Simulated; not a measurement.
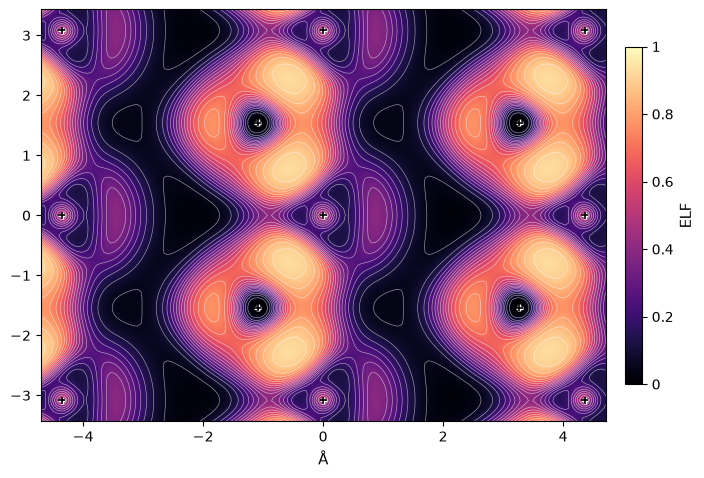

The electron localisation function on a plane through atoms (crosses mark nuclei in the plane).

These are results of an electronic-structure code, DFT PBEsol, scalar-relativistic, plane waves, PAW, not measurements.

Candidates:
A. SiC, a = 4.36 Å, b = 4.36 Å, c = 4.36 Å, α = 90.00°, β = 90.00°, γ = 90.00°. Space group F-43m.
B. Ga$_{2}$Se$_{3}$, a = 6.65 Å, b = 11.65 Å, c = 6.64 Å, α = 90.00°, β = 108.85°, γ = 90.00°. Space group Cc.
C. TiAl$_{3}$ (interface cell), a = 3.95 Å, b = 3.95 Å, c = 16.12 Å, α = 90.00°, β = 90.00°, γ = 90.00°. Computed without spin polarisation.

> Which candidate gave the map?

Candidate A: SiC on the (101) plane of the conventional cell, which holds Si and C. Si–C (1.89 Å): the ELF peaks at about 0.95 between the atoms; a shared electron pair.

Cost: 3 timed runs behind this (inputs of 2 to 16 atoms) took 20 s to 3.2 min of wall time each, on 1 to 4 threads of AMD EPYC 7R43 (Zen 3) or Intel Xeon at 2.5 GHz (Skylake/Cascade Lake). The hosts were shared, so the times are rough. The program was a development build.
